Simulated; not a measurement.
# Nudged elastic band, with input and output: Ba$_{4}$Zn$_{4}$S$_{4}$O$_{3}$ (part 3 of 3)

The same run, continued: Ba$_{4}$Zn$_{4}$S$_{4}$O$_{3}$ (defect cell, 15 atoms in the cell); DFT with PBE, PAW plane waves, no spin polarisation; cutoff 420 eV, 2×2×2 k-mesh, Fermi–Dirac smearing of 0.1 eV. The structure derives from an entry of the Crystallography Open Database.

Geometry of the input (Å; fractional positions):
```
8.0004  0.0000  0.0000
2.0001  -6.4892  0.0000
0.0000  0.0000  -6.1766
Ba 0.1935  0.2186  0.7467
Ba 0.3001  0.7874  0.2578
Zn 0.0459  0.8051  0.7512
Zn 0.4493  0.1956  0.2487
S  0.3482  0.6099  0.7532
S  0.1516  0.3850  0.2560
O  0.0018  0.0034  0.4946
Ba 0.6938  0.2178  0.7506
Ba 0.8008  0.7854  0.2497
Zn 0.5451  0.8047  0.7551
Zn 0.9520  0.1936  0.2471
S  0.8463  0.6044  0.7513
S  0.6501  0.3930  0.2483
O  0.5011  -0.0004  -0.0016
O  0.5026  0.0007  0.4944
```

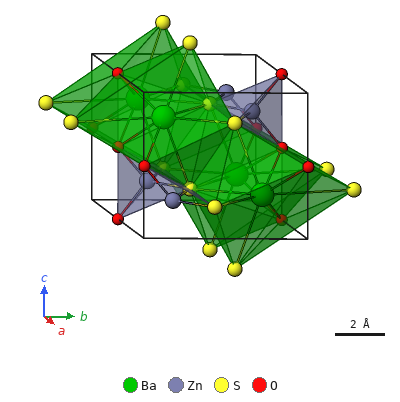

Fig. 1: The input geometry (polyhedral view of the cell of the calculation, seen slightly off an axis; polyhedra are completed across the faces of the cell).

## The last band as extended XYZ, continued
```
15
Lattice="8.0004 0.0000 0.0000 2.0001 -6.4892 0.0000 0.0000 0.0000 -6.1766" Properties=species:S:1:pos:R:3:forces:R:3 image=4 energy=-42401.89883
Ba    2.0350   -1.4977   -4.7861   -0.0002  -0.0007   0.0019
Ba    4.0639   -5.0120   -1.4315    0.0057   0.0021  -0.0030
Zn    1.9865   -5.5074   -4.3322   -0.0029   0.0007  -0.0040
Zn    3.9832   -1.2640   -1.6043   -0.0019  -0.0049  -0.0051
S     3.9595   -4.0684   -4.5703   -0.0059  -0.0002   0.0021
S     1.9524   -2.4288   -1.6485    0.0081   0.0023  -0.0013
O    -0.0049   -0.0031   -0.0040   -0.0033  -0.0044   0.0017
Ba    5.9197   -1.4768   -4.7592    0.0027  -0.0001  -0.0001
Ba    7.9425   -4.9928   -1.4087   -0.0064  -0.0026  -0.0023
Zn    5.9967   -5.2244   -4.5765    0.0056   0.0041   0.0034
Zn    7.9980   -0.9824   -1.8517    0.0014   0.0061  -0.0037
S     8.0301   -4.0624   -4.5472   -0.0035  -0.0006   0.0020
S     6.0231   -2.4165   -1.6223   -0.0006  -0.0015   0.0006
O     3.9906   -0.0107    0.0075   -0.0010  -0.0013   0.0002
O     3.9907    0.0202   -3.0736    0.0023   0.0010   0.0075
```

## Key numbers

```csv
quantity,value
outcome,converged
"highest image above the start",1.034 eV
"highest image above the end",1.034 eV
electrons treated,130
wall time,4.3 min (CPU time 13 min)
peak memory,1.5 GiB
```

## Notes

The k-point mesh may be coarse for a cell of this size, so the results may not be converged. The order of the saddle point was not checked.

Hardware used: 4 threads of Arm Neoverse V1. The host was shared with other jobs. The program was a development build.
